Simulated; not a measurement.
**Mending a single-point calculation on WO₃**

System: WO₃ (Pm-3m, 4 atoms in the cell).
Method of run 1: DFT, PBE, plane waves, PAW, Ueff = 6.2 eV on W d.

The structure derives from a Materials Project entry. Text and figures count atoms from 1; the logs count them from 0 in places.

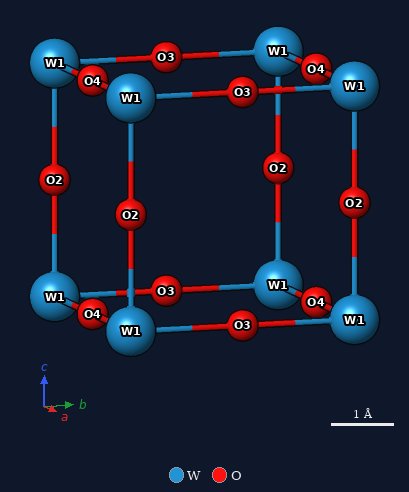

Fig. 1: The structure as given in the input (ball-and-stick view of the cell of the calculation, seen slightly off an axis; atoms are numbered from 1 in the order of the input).

## Input, run 1
```yaml
crystal:
  lattice:
    - [3.8271966345, 0.0, 0.0]
    - [0.0, 3.8271966345, 0.0]
    - [0.0, 0.0, 3.8271966345]
  atoms:
    - { symbol: W, position: [0.0, 0.0, 0.0] }
    - { symbol: O, position: [0.0, 0.0, 0.5] }
    - { symbol: O, position: [0.0, 0.5, 0.0] }
    - { symbol: O, position: [0.5, 0.0, 0.0] }
basis:
  ecutwfc: 420
kpoints:
  mp_grid: { grid: [8, 8, 8] }
hamiltonian:
  xc: pbe
  hubbard: { sites: [{ species: W, l: d, u_eff: 6.2 }] }
scf:
  occupations: { method: gaussian, width: 0.02 }
  mixing: { algorithm: broyden, beta: 1.5, ndim: 1, preconditioner: none }
  max_iter: 80
output:
  forces: true
  eigenvalues: true
  stress: true
```

Launched with:
```bash
dft run input.yaml --threads 1 --pin off --max-ram 2560MiB --backend cpu --events-out ev --progress --plain --runs-dir out
```

Hardware: 1 thread of Arm Neoverse V1, 24 GiB of memory available, shared host.

## Output (run 1)
```
Error: invalid value for `scf.mixing.beta`: must be finite and in (0, 1]; got 1.5
```

Diagnose this run and give a change of the input that cures it.

A setting was made wrong on purpose: mixing far too strong (`scf.mixing`). Undamped mixing lets the charge slosh. The program refused the input: “invalid value for `scf.mixing.beta`: must be finite and in (0, 1]; got 1.5”

A run of the same system that converges differs from this input as follows (lines with − go, lines with + come):
```diff
-  mixing: { algorithm: broyden, beta: 1.5, ndim: 1, preconditioner: none }
-  max_iter: 80
```

## Output, shortened to warnings, some set-up lines, iterations and results (run 2)
```
Basis set: ecut = 420 eV, 1045 PW (Γ), exchange–correlation on 54×54×54 points (8 copies of the dense FFT grid, shifted against one another)
Symmetry: 48 space group operations
k-points: 35 of 512
Initial density: superposition of atomic densities (chi_scale 0.1, normalization cell, long waves of neutral atoms under a Hubbard term (reshape's long-wave potential 0.00 eV rms, cloud 2.28 Å wide))
[...]
SCF iter   1: F=—  HF=-12083.802276 eV  |F-HF|=—  |Δ(HF+E_count)|=         —  Δρ=1.43e-1  dr2=1.18e1  ethr=3.10e-3  ⟨swp⟩=5.9  Hψ=3380  notcnv=0
SCF iter   2: F=—  HF=-12081.218636 eV  |F-HF|=—  |Δ(HF+E_count)|=    2.58e0  Δρ=5.26e-2  dr2=5.87e-1  ethr=3.10e-3  ⟨swp⟩=3.1  Hψ=1847  notcnv=0
SCF iter   3: F=—  HF=-12081.153630 eV  |F-HF|=—  |Δ(HF+E_count)|=   6.50e-2  Δρ=2.40e-2  dr2=1.48e-1  ethr=1.83e-3  ⟨swp⟩=2.3  Hψ=1235  notcnv=0
SCF iter   4: F=—  HF=-12081.160414 eV  |F-HF|=—  |Δ(HF+E_count)|=   6.78e-3  Δρ=3.74e-3  dr2=1.16e-2  ethr=4.62e-4  ⟨swp⟩=2.1  Hψ=1155  notcnv=0
SCF iter   5: F=—  HF=-12081.162242 eV  |F-HF|=—  |Δ(HF+E_count)|=   1.83e-3  Δρ=1.51e-3  dr2=1.59e-3  ethr=3.63e-5  ⟨swp⟩=2.7  Hψ=1308  notcnv=0
SCF iter   6: F=—  HF=-12081.163189 eV  |F-HF|=—  |Δ(HF+E_count)|=   9.47e-4  Δρ=1.33e-3  dr2=1.40e-3  ethr=4.98e-6  ⟨swp⟩=2.1  Hψ=877  notcnv=0
SCF iter   7: F=—  HF=-12081.163053 eV  |F-HF|=—  |Δ(HF+E_count)|=   1.36e-4  Δρ=8.01e-5  dr2=4.79e-6  ethr=4.37e-6  ⟨swp⟩=2.1  Hψ=1156  notcnv=0
SCF iter   8: F=—  HF=-12081.163059 eV  |F-HF|=—  |Δ(HF+E_count)|=   5.29e-6  Δρ=1.53e-5  dr2=1.01e-7  ethr=3.13e-10  ⟨swp⟩=5.5  Hψ=3906  notcnv=0
SCF iter   9: F=-12081.163059 eV  HF=-12081.163059 eV  |F-HF|=3.67e-9  |Δ(HF+E_count)|=   1.93e-7  Δρ=3.06e-6  dr2=3.35e-9  ethr=3.13e-10  ⟨swp⟩=4.9  Hψ=2702  notcnv=0
SCF 1 converged in 9 iterations: F = -12081.163059 eV  dr2 = 3.35e-9
SCF converged after 9 iterations
Free energy (F): -12081.163059 eV
Harris-Foulkes:  -12081.163059 eV  (|F-HF|=3.67e-9)
Internal energy: -12081.163059 eV  (E = F + TS)
E sigma→0 (E₀):  -12081.163059 eV
Fermi energy:    6.620542 eV
--- Per-component energies (eV) ---
  E_band       = -356.133602
  E_kinetic    = 968.325615
  E_local      = -2730.785611  (includes V_loc(G=0)·N_el)
  E_nonlocal   = 139.787099
  E_hartree    = 1004.861029
  E_xc         = -484.941657
  E_vxc        = -516.516942  (∫ρ·V_xc dr)
  E_hubbard    = 7.001186  (on-site DFT+U / exact-exchange correction)
  E_vhub       = 3.249775  (the Hubbard potential's part of the band-sum identity)
  E_paw        = -9035.126501  (= ΣΔE_a)
  E_vpaw       = -229.923567  (= ΣTr[D̂ρ^β])
  E_aug_tail   = 0.007418  (compensation charges beyond the density's cutoff)
  E_ewald      = -1950.291637
  E_smearing   = -0.000000  (= −TS)
  E_closure    = 0.000000  (closes the sum)
  Σ components = -12081.163059   (vs F -12081.163059, Δ=0.00e0)
--- Forces (eV/Å), atoms counted from 1 ---
  atom   1  W      0.00000000    -0.00000000     0.00000000
  atom   2  O      0.00000000    -0.00000000    -0.00000000
  atom   3  O      0.00000000    -0.00000000    -0.00000000
  atom   4  O      0.00000000    -0.00000000    -0.00000000
  max |Σ_I F_I| component: 1.63e-29 eV/Å
--- Stress (GPa, compression-positive) ---
        0.003355      -0.000000       0.000000
        0.000000       0.003355       0.000000
        0.000000       0.000000       0.003355
  P = ⅓ Tr σ = 0.0034 GPa (0.034 kbar)
Occupation matrices written to [file]
```

## The two runs side by side

```csv
quantity,run 1,run 2
outcome,refused,converged
free energy per atom (eV),–,−3020.2908
gap on the mesh (eV),–,1.06
pressure (GPa),–,0.00
volume per atom (Å³),–,14.01
largest force (eV/Å),–,0.000
SCF iterations,–,9
irreducible k-points,–,35
plane waves at Γ,–,1045
```

Notes on run 2: Spin–orbit coupling is left out, which matters for W.
